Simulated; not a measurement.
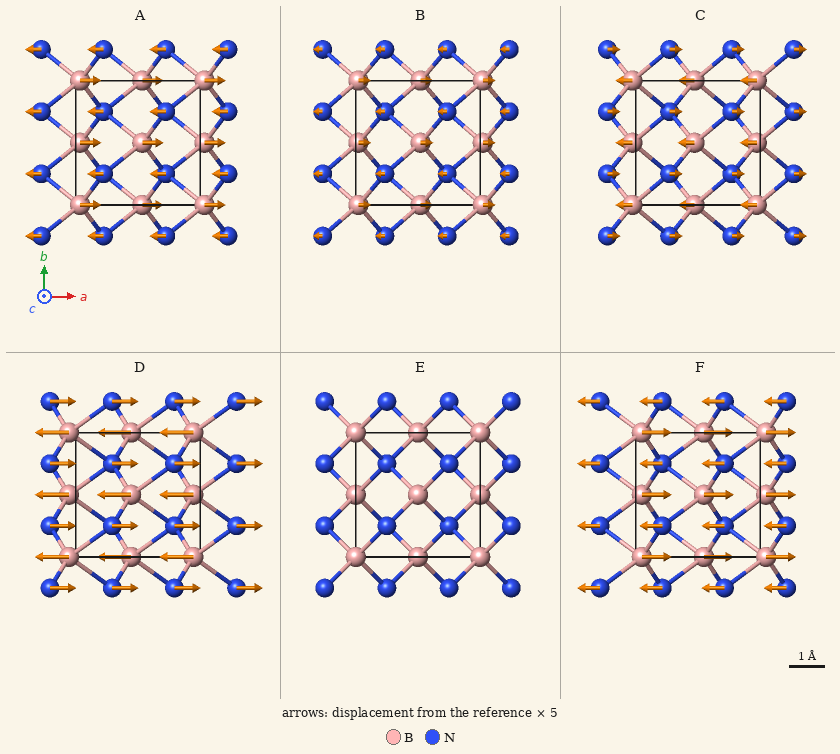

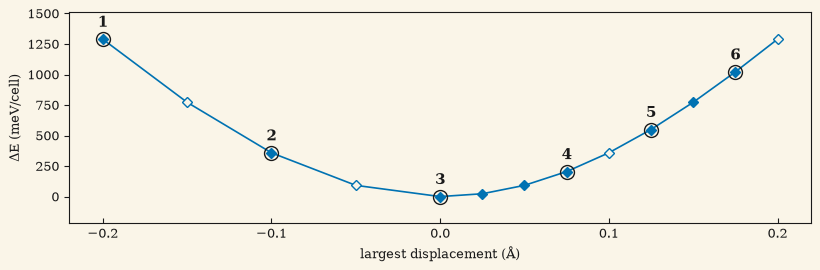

Energy scan for a crystal of BN (F-43m), in which a normal mode at the zone centre (one arbitrary combination within a set of 3 degenerate modes) is frozen in with the cell fixed, the amplitude being the largest displacement of an atom. The frames are shuffled; the numbered points of the plot belong to them. Hollow markers are points alike by symmetry, not computed again. A ball-and-stick model of the conventional cell (4 times the calculation's cell), seen along the c axis. Orange arrows: displacements from the reference. Lengths and directions refer to the drawn axes.

Theory: DFT PBE, scalar-relativistic, plane waves, PAW. (plane-wave cutoff 420 eV; k-point mesh 12 × 12 × 12; occupations gaussian; smearing width 0.05 eV; no spin polarisation). Energies (free energies at the smearing named) are counted from the relaxed crystal.

Question: Match the frames to the points.

Answer: Point 1 is frame D (the amplitude −0.20 Å, 1289 meV/cell); 2 is frame C (the amplitude −0.10 Å, 359 meV/cell); 3 is frame E (the amplitude 0.00 Å, 0 meV/cell); 4 is frame B (the amplitude 0.075 Å, 205 meV/cell); 5 is frame A (the amplitude 0.125 Å, 550 meV/cell); 6 is frame F (the amplitude 0.175 Å, 1021 meV/cell). The harmonic wavenumber of the mode is 1026 cm⁻¹, a stable vibration. Of the computed points the lowest is at the amplitude 0.00 Å, 0 meV/cell. At the ends of the scan the energy is 1289 meV/cell (−0.20 Å) and 1289 meV/cell (0.20 Å). The well is symmetric. At the highest point the shortest interatomic distance is 1.40 Å, against 1.57 Å in the reference.

Wall time of the runs, where recorded: PBE single point (9 runs, 2 atoms), 0.79 to 2.2 s each on 1 to 2 threads; PBE phonon run, 4.1 s on 2 threads. They ran on Arm Neoverse V1 or Arm Neoverse V2. Launch command of the longest: `dft run input.yaml --threads 2 --pin off --max-ram 5120MiB --backend cpu --events-out ev --progress --plain --runs-dir out`. This isn't a like-for-like benchmark. The hosts were shared, so the times are rough. The program was a development build.
